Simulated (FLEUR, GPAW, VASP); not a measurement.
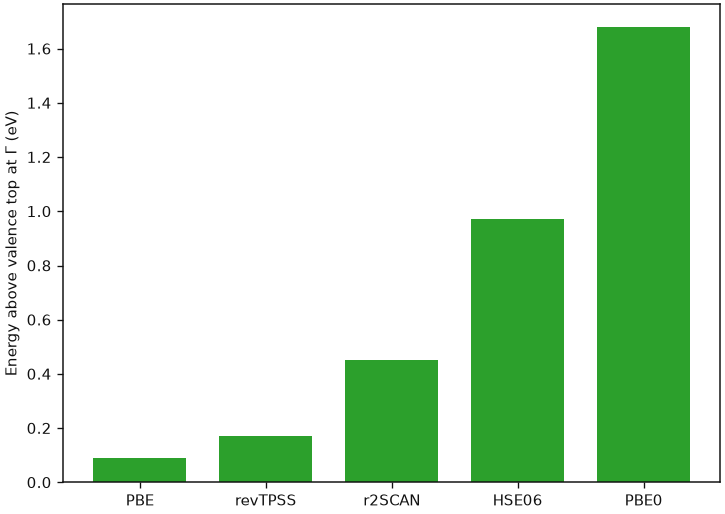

Lowest conduction level at Γ, counted from the valence-band top at Γ, by several methods on one cell of diamond-type Ge, space group Fd-3m, 2 atoms in the primitive cell; cubic a = 5.658 Å. All runs are without spin-orbit coupling and carry no moments. The cell is at 4 GPa in PBE. In some of the methods the smallest gap lies off these points.

| method | program | Γ (eV) |
| --- | --- | --- |
| PBE | GPAW | 0.09 |
| revTPSS | VASP | 0.17 |
| r2SCAN | FLEUR | 0.45 |
| HSE06 | FLEUR | 0.97 |
| PBE0 | FLEUR | 1.68 |

Q: What does G0W0@PBE give? It was run as: PBE, GPAW PAW data sets (gpaw-data 1.2.1), 5×5×5 k mesh, 400 eV cutoff, Fermi-Dirac smearing of 0.001 eV (GPAW 26.7.0), G0W0 with response cutoff 100 eV, frequency model plasmon pole and response bands 102, extrapolated in the response cutoff.

A: It starts from PBE, whose row gives 0.09 eV at Γ. G0W0@PBE gives 1.21 eV at Γ, which is +1.12 eV from PBE at Γ.

Q: How do the methods rank at Γ?

A: From low to high: PBE 0.09, revTPSS 0.17, r2SCAN 0.45, HSE06 0.97, G0W0@PBE 1.21, PBE0 1.68 eV. Too close to rank are PBE against revTPSS (different programs, potentials and cutoffs).

Settings. PBE: GPAW PAW data sets (gpaw-data 1.2.1), 8×8×8 k mesh, 600 eV cutoff, Gaussian smearing of 0.011 eV (GPAW). revTPSS: VASP PAW PBE potentials, release 64 (Ge_d), 8×8×8 k mesh, 520 eV cutoff, Fermi-Dirac smearing of 0.05 eV (VASP). r2SCAN: all-electron, 8×8×8 k mesh, Fermi-Dirac smearing of 0.05 eV (FLEUR MaX-R8.1 (later development tree)). HSE06: all-electron, 4×4×4 k mesh, Fermi-Dirac smearing of 0.05 eV (FLEUR MaX-R8.1 (patched build s14)). PBE0: all-electron, 4×4×4 k mesh, Fermi-Dirac smearing of 0.05 eV (FLEUR MaX-R8.1 (patched build s14)).

These are six of the 32 methods that were run on this cell. Runs that lie over 0.07 eV from the median of the programs for their method weren't drawn. The runs come from different programs and meshes, which adds differences of its own. Spin-orbit coupling is left out, which matters for Ge. PBE, revTPSS, r2SCAN and G0W0@PBE: measured Ge has an indirect gap, with the conduction bottom at L. LDA, GGA and most meta-GGA functionals understate gaps. HSE06 and PBE0: the k mesh is coarse, so the values aren't converged, least of all with exact exchange. HSE06 and PBE0: core states are solved in the semilocal potential. revTPSS: the PAW data sets were made with another functional. r2SCAN: the meta-GGA is that of a development version, with a GGA for the radial functions and cores and without core tails. G0W0@PBE: the k mesh is coarse. G0W0@PBE: the quasiparticle gap is taken among the few k points that were corrected. G0W0@PBE: the long-wavelength limit can be off by a per cent or two. Over all k points computed the smallest gap is 0.88 eV in HSE06 and 1.59 eV in PBE0, from the valence top at Γ to the conduction bottom at L.

Run times (inputs of 2 atoms): PBE single point in GPAW, 9.4 s on one thread. The times give a sense of scale. The hosts were shared, so the times are rough.
